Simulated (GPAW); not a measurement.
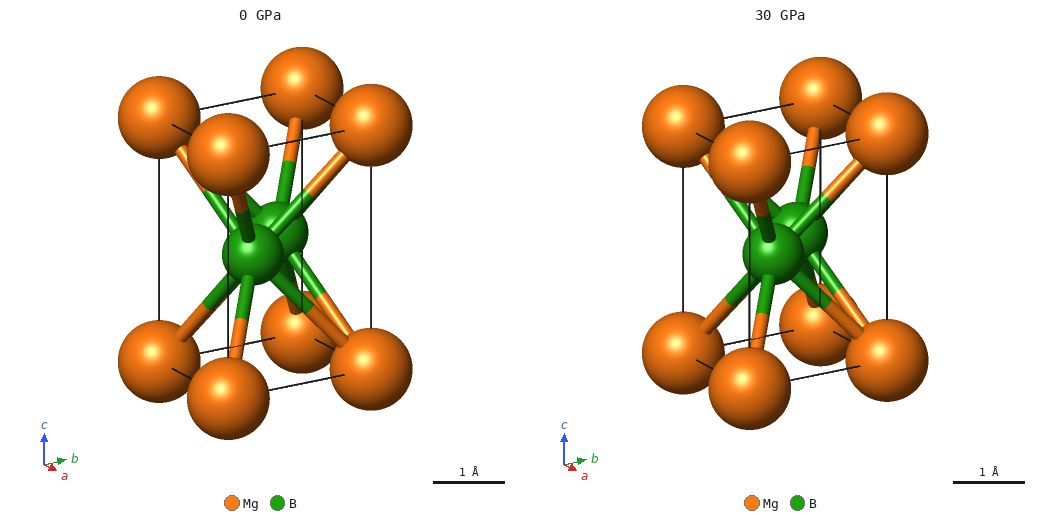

MgB2, AlB₂ type, space group P6/mmm (No. 191), relaxed (cell and atoms) under a series of hydrostatic pressures; the conventional cell is drawn at the lowest and the highest, to one scale (sticks follow a distance rule). The start was a structure as deposited in the Crystallography Open Database.

Alike in all runs: GPAW 26.7.0; functional PBEsol; potentials PAW data sets generated in the run's folder for this functional; cutoff 800 eV; k mesh 7 × 7 × 6 on the run's cell of 3 atoms; occupations fermi-dirac, width 0.05 eV; no spin polarisation; no spin-orbit coupling.

| pressure (GPa) | volume (Å³/atom) | a (Å) | c (Å) |
| --- | --- | --- | --- |
| 0.0 | 9.481 | 3.059 | 3.510 |
| 1.8 | 9.371 | 3.050 | 3.491 |
| 4.8 | ? | ? | ? |
| 9.9 | 8.928 | 3.013 | 3.407 |
| 19.9 | 8.493 | 2.974 | 3.326 |
| 29.9 | 8.137 | 2.940 | 3.261 |

### What equation of state do the given rows imply, and what volume does it predict for the missing row?

The fit gives V0 = 9.48 Å³/atom, B0 = 146 GPa and B0′ = 3.8, which puts the volume at 4.8 GPa at 9.20 Å³/atom. The run gave volume 9.196 Å³/atom; a 3.035 Å; c 3.457 Å.

### Which axis yields most up to 30 GPa?

The c axis: a −3.9 %, c −7.1 %, against −14.2 % in volume.

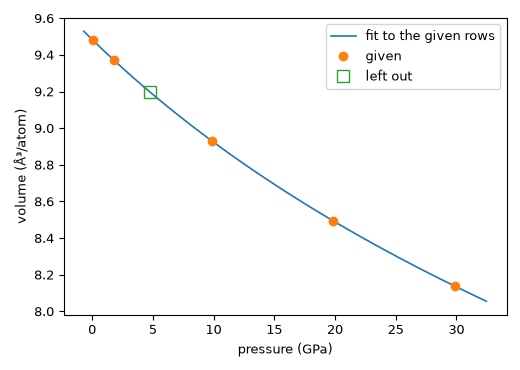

Volume against pressure, with the fit. The structure was kept in its own symmetry, so a change to another phase within this range wouldn't be seen.

Caveat: later steps reuse the first step's grids.

Time and hardware: 6 timed runs behind this (PBEsol cell relaxation; inputs of 3 atoms) took 69 s to 2.4 min of wall time each (median 2 min), on one thread of Intel Xeon Platinum 8175M (Skylake/Cascade Lake). The hosts were shared with other jobs, which can slow a run.
